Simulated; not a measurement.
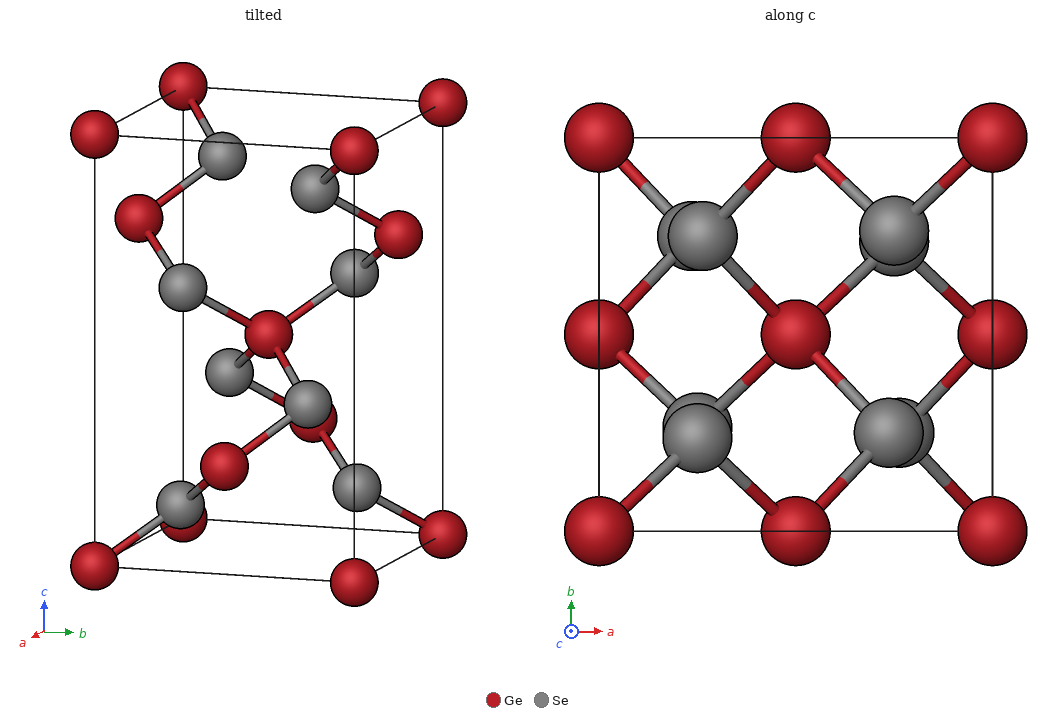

The figure gives a ball-and-stick picture of the atoms, viewed slightly off an axis and along the c axis. The lines enclose the conventional unit cell; boundary atoms appear with their images.

GeSe₂, space group I-42d (No. 122), a = 5.958 Å, b = 5.958 Å, c = 9.540 Å, α = 90.00°, β = 90.00°, γ = 90.00°. Origin of the cell: a structure listed in the Materials Project. Earlier steps of the study, as a rule a relaxation of our own, may have changed the cell and positions, so they can lie some per cent off the listed ones. A calculation with the program used it as input.

This one geometry was computed with an electronic-structure code (DFT, plane waves, PAW) at six levels of theory: LDA, dielectric-dependent PBE0 (fraction 1/eps_inf of PBE), r2SCAN, HSE06, PBE and PBE with spin-orbit coupling. It was relaxed beforehand with r2SCAN.

**Which level gives the highest pressure at this volume, and what does that say about its equilibrium volume?**

Highest: PBE (2.1 GPa) and PBE with spin-orbit coupling (2.1 GPa), which points to the largest equilibrium volume. Lowest, with the smallest volume: LDA (-1.7 GPa). Levels within 0.5 GPa of each other can't be told apart.

**How does the band gap change with the level of theory?**

LDA: a gap of 1.53 eV, indirect; PBE with spin-orbit coupling: a gap of 1.62 eV, indirect; PBE: a gap of 1.68 eV, indirect; r2SCAN: a gap of 1.99 eV, indirect; dielectric-dependent PBE0 (fraction 1/eps_inf of PBE): a gap of 2.53 eV, indirect; HSE06: a gap of 2.56 eV, indirect.

**Collect the results in a table.**

| level | cutoff (eV) | k-mesh of the run's cell | gap (eV) | pressure (GPa) |
| --- | --- | --- | --- | --- |
| LDA | 420 | 6×6×6 | 1.53 | -1.7 |
| dielectric-dependent PBE0 (fraction 1/eps_inf of PBE) | 420 | 4×4×4 | 2.53 | 0.8 |
| r2SCAN | 500 | 6×6×6 | 1.99 | 0.0 |
| HSE06 | 420 | 4×4×4 | 2.56 | 0.0 |
| PBE | 420 | 6×6×6 | 1.68 | 2.1 |
| PBE with spin-orbit coupling | 420 | 6×6×6 | 1.62 | 2.1 |

Gaps are taken on the k-mesh, the band path or extra points of each run.

Run times: 6 timed runs behind this (inputs of 6 atoms) took 16 s to 7.7 min of wall time each (median 69 s), on 4 threads of Arm Neoverse N1. For example: LDA single point, 16 s; PBE band structure, 27 s; r2SCAN single point, 30 s; HSE06 single point, 5.5 min. Launch command: `dft run input.yaml --threads 4 --pin off --max-ram 5529MiB --backend cpu --events-out ev --progress --plain --runs-dir out`. This isn't a like-for-like benchmark. The hosts were shared with other jobs. The program was a development build.
